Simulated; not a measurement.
# Calculations on SiOs and related structures

Part 1: Relaxation

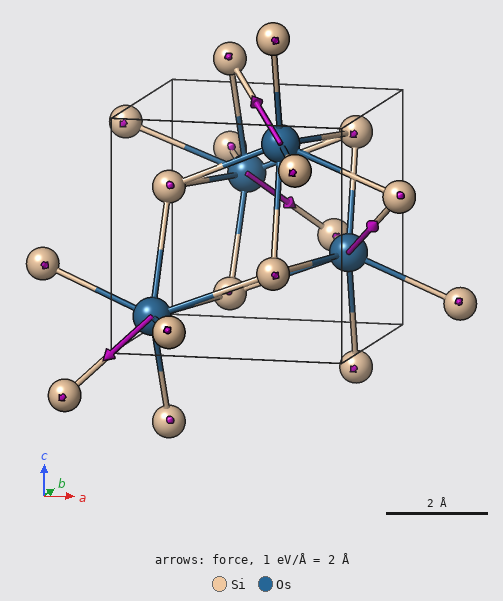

Starting geometry of crystalline SiOs (set up in P2_13) with the computed forces as purple arrows. Style: ball-and-stick. Shown: the cell of the calculation, slightly off an axis.

Theory: DFT PBE, scalar-relativistic, plane waves, PAW. Set-up: plane-wave cutoff 420 eV; k-point mesh 8 × 8 × 8; occupations gaussian; smearing width 0.02 eV; no spin polarisation; cell and atoms relaxed; force threshold 0.005 eV/Å; at most 80 steps.

Is this structure relaxed? If not, where do the atoms go?

Answer. It isn't relaxed: the largest force vector, on Os atoms, is 0.70 eV/Å. The atoms end up moving mostly along the starting forces (cosine between the two patterns 0.99). The energy falls by 33.7 meV per atom in 4 accepted moves (5 points after the start). The largest force component goes from 0.41 to 0.00057 eV/Å. Pressure: 4.25 GPa at the start and 0.02 GPa at the end. The SCF was repeated once at an unchanged geometry on a basis and grid sized afresh for the cell, which shifted the energy by 0.2 meV per atom at most. The largest moves relative to the cell, 0.14 Å, are those of Os atoms. By element the largest moves are Os 0.14 Å, Si 0.04 Å. The volume changes by +3.9 %, with a = b = c 4.729 → 4.789 Å (+1.3 %). Near-neighbour distances that change, for instance: Os–Si 2.636 → 2.791 Å, Os–Si 2.457 → 2.386 Å, Os–Si 2.461 → 2.429 Å. The space group stays P2_13 (No. 198). Cost: 41 s on 4 threads of Arm Neoverse V1 (shared host), peak memory 0.53 GiB.

Part 2: Relaxation

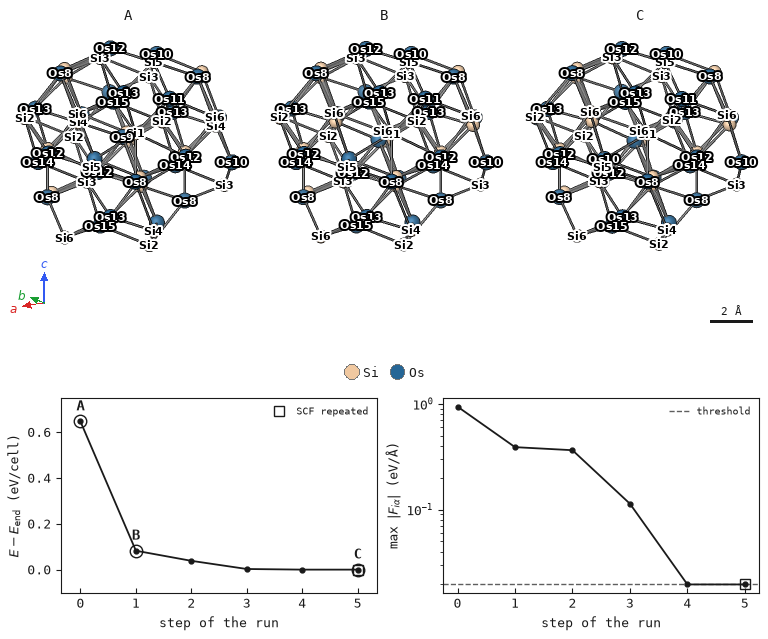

Frames of a relaxation of a defect cell of composition Si$_{7}$Os$_{8}$, marked on the history of the run. A ball-and-stick model of the atoms within 5.8 Å of the atom that moves most (axes of the conventional cell (3 times the calculation's cell) (origin shifted)), seen from a free direction. Lengths and directions refer to the drawn axes.

Case: Si vacancy, atoms relaxed.

Level of theory: DFT PBE, scalar-relativistic, plane waves, PAW.

Input file:
```yaml
crystal:
  lattice:
    - [-4.7889872254, 4.7889872254, 0.0]
    - [0.0, 4.7889872254, -4.7889872254]
    - [-4.7889872254, 0.0, -4.7889872254]
  atoms:
    - { symbol: Si, position: [0.4177937822, 0.4177937822, 0.7466186535] }
    - { symbol: Si, position: [0.4177937822, 0.7466186535, 0.9177937822] }
    - { symbol: Si, position: [0.9177937822, 0.2466186535, 0.4177937822] }
    - { symbol: Si, position: [0.7466186535, 0.9177937822, 0.9177937822] }
    - { symbol: Si, position: [0.2466186535, 0.4177937822, 0.4177937822] }
    - { symbol: Si, position: [0.9177937822, 0.4177937822, 0.9177937822] }
    - { symbol: Si, position: [0.4177937822, 0.9177937822, 0.4177937822] }
    - { symbol: Os, position: [0.5616093764, 0.5616093764, 0.3151718709] }
    - { symbol: Os, position: [0.0616093764, 0.0616093764, 0.8151718709] }
    - { symbol: Os, position: [0.0616093764, 0.8151718709, 0.5616093764] }
    - { symbol: Os, position: [0.5616093764, 0.3151718709, 0.0616093764] }
    - { symbol: Os, position: [0.8151718709, 0.5616093764, 0.5616093764] }
    - { symbol: Os, position: [0.3151718709, 0.0616093764, 0.0616093764] }
    - { symbol: Os, position: [0.5616093764, 0.0616093764, 0.5616093764] }
    - { symbol: Os, position: [0.0616093764, 0.5616093764, 0.0616093764] }
basis:
  ecutwfc: 420
kpoints:
  mp_grid: { grid: [4, 4, 4] }
hamiltonian:
  xc: pbe
scf:
  occupations: { method: gaussian, width: 0.05 }
output:
  forces: true
  stress: true
  eigenvalues: true
  write_density: true
  write_potential: true
  elf: true
  volumetric_format: npy
relax:
  adjacent_minimum: "off"
  f_tol: 0.02
  max_steps: 50
```

Launched with:
```bash
dft run input.yaml --threads 4 --pin off --max-ram 9216MiB --backend cpu --events-out ev --progress --plain --runs-dir out
```

What happens along the run?

The largest move is that of Os9, 0.19 Å along −c. By element the largest moves are Os 0.19 Å, Si 0.13 Å. The cell stays as it was. Some distances before and after: Os10–Os12 2.933 → 2.721 Å, Si3–Os9 2.791 → 2.631 Å, Si3–Os12 2.429 → 2.587 Å, Si3–Os14 2.791 → 2.681 Å. Bond angles that change, for instance: Si4–Os10–Si7 114.7° → 106.7°, Si2–Os9–Si5 103.0° → 109.1°, Si2–Os13–Si4 76.5° → 82.5°. After 4 accepted moves (5 points after the start) the energy has fallen by 0.647 eV per cell of the calculation. The largest force component goes from 0.94 to 0.02 eV/Å. 1 step only repeated the SCF at the same geometry. Cost: 51 s on 4 threads of Arm Neoverse V1, on a shared host, peak memory 0.85 GiB. Energy changes below include the shifts from bases selected anew. From step 0 to 1: Os9 moves most (0.14 Å), energy −0.564 eV per cell of the calculation. From step 1 to 5: Si and Os atoms move most (0.05 Å), energy −82.5 meV per cell of the calculation.

Limits of the set-up: the periodic images lie only 6.8 Å apart, so the values are limited by the cell's size.

Part 3: Path

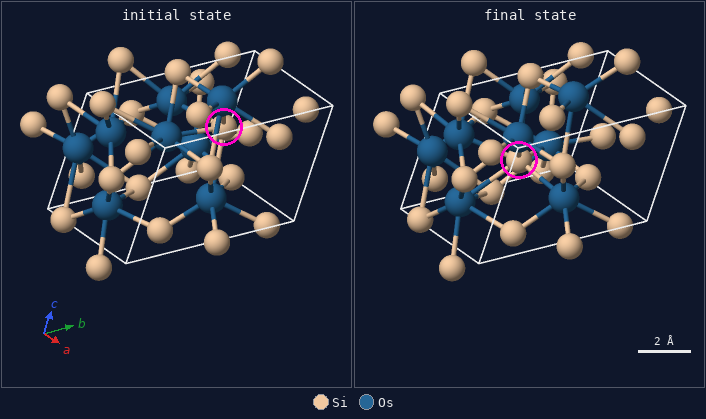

The two relaxed end points of a path for a defect cell of composition Si7Os8 with a Si vacancy (15 atoms in the cell). The picture is a ball-and-stick view of the reduced simulation cell (origin moved), seen from a free direction. The moving atom is ringed, with any periodic copies. Lengths and directions refer to the drawn axes. Bonds to atoms that aren't drawn are left out.

Computed with DFT PBE, scalar-relativistic, plane waves, PAW.

The input:
```yaml
crystal:
  lattice:
    - [-4.7889872254, 4.7889872254, 0.0]
    - [0.0, 4.7889872254, -4.7889872254]
    - [-4.7889872254, 0.0, -4.7889872254]
  atoms:
    - { symbol: Si, position: [0.4191960815, 0.4191960815, 0.7424117557] }
    - { symbol: Si, position: [0.3949272593, 0.7500955483, 0.9308622234] }
    - { symbol: Si, position: [0.9209765828, 0.2380354659, 0.4204735105] }
    - { symbol: Si, position: [0.7500955483, 0.9241149692, 0.9308622234] }
    - { symbol: Si, position: [0.2380354659, 0.4205144409, 0.4204735105] }
    - { symbol: Si, position: [0.9241149692, 0.3949272593, 0.9308622234] }
    - { symbol: Si, position: [0.4205144409, 0.9209765828, 0.4204735105] }
    - { symbol: Os, position: [0.5607547674, 0.5607547674, 0.3177356979] }
    - { symbol: Os, position: [0.0727637723, 0.0727637723, 0.7817086831] }
    - { symbol: Os, position: [0.0501184264, 0.8037357742, 0.5596338597] }
    - { symbol: Os, position: [0.561967229, 0.3167100133, 0.0595388098] }
    - { symbol: Os, position: [0.8037357742, 0.5865119398, 0.5596338597] }
    - { symbol: Os, position: [0.3167100133, 0.061783948, 0.0595388098] }
    - { symbol: Os, position: [0.5865119398, 0.0501184264, 0.5596338597] }
    - { symbol: Os, position: [0.061783948, 0.561967229, 0.0595388098] }
basis:
  ecutwfc: 420
kpoints:
  mp_grid: { grid: [4, 4, 4] }
hamiltonian:
  xc: pbe
scf:
  occupations: { method: gaussian, width: 0.05 }
output:
  forces: true
neb:
  images: 3
  f_tol: 0.05
  max_iterations: 60
  order_check: false
  final_atoms:
    - { symbol: Si, position: [0.4205144657, 0.4204735161, 0.7380354458] }
    - { symbol: Si, position: [0.419196081, 0.7424117572, 0.919196081] }
    - { symbol: Si, position: [0.9241149701, -0.0691377752, 0.2500955534] }
    - { symbol: Si, position: [0.7500955534, 0.9308622248, 0.8949272518] }
    - { symbol: Si, position: [0.2380354458, 0.4204735161, 0.4209765725] }
    - { symbol: Si, position: [0.9209765725, 0.4204735161, 0.9205144657] }
    - { symbol: Si, position: [0.3949272518, 0.9308622248, 0.4241149701] }
    - { symbol: Os, position: [0.5865119388, 0.5596338649, 0.303735751] }
    - { symbol: Os, position: [0.0617839549, 0.0595388068, 0.8167100142] }
    - { symbol: Os, position: [0.0727637777, 0.781708667, 0.5727637777] }
    - { symbol: Os, position: [0.5607547717, 0.3177356849, 0.0607547717] }
    - { symbol: Os, position: [0.803735751, 0.5596338649, 0.5501184454] }
    - { symbol: Os, position: [0.3167100142, 0.0595388068, 0.0619672242] }
    - { symbol: Os, position: [0.5619672242, 0.0595388068, 0.5617839549] }
    - { symbol: Os, position: [0.0501184454, 0.5596338649, 0.0865119388] }
```

Launched with:
```bash
dft run input.yaml --threads 4 --pin off --max-ram 9216MiB --backend cpu --events-out ev --progress --plain --runs-dir out
```

Predict the minimum-energy path and its barrier.

Answer. The barrier is about 0.87 eV in both directions, with image 2 at the top; the ends have the same energy. It is a vacancy jump: a nearby atom moves into the empty site and leaves its own site empty. A Si atom travels furthest, 2.83 Å from end to end, along [0 −2 −1], on a path that bends up to 0.46 Å away from the straight line. At the highest image its nearest neighbour (Os) is 2.33 Å away, against 2.41 Å at the start, and the surrounding atoms stand up to 0.34 Å off the mean of their end positions. The band converged in 7 iterations. The largest component of the band force went from 10 to 0.03 eV/Å. The climbing image converged on the top of the path. Its curvatures weren't checked.

Energies of the converged images:

```csv
image,path (Å),E (eV)
0,0.00,0.000
1,0.79,0.598
2,1.58,0.870
3,2.38,0.605
4,3.18,0.000
```

The geometry at the top of the path:

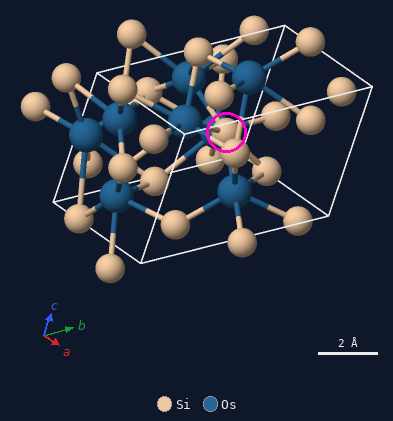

Limits of the set-up: the periodic images lie only 6.8 Å apart, so the values are limited by the cell's size.
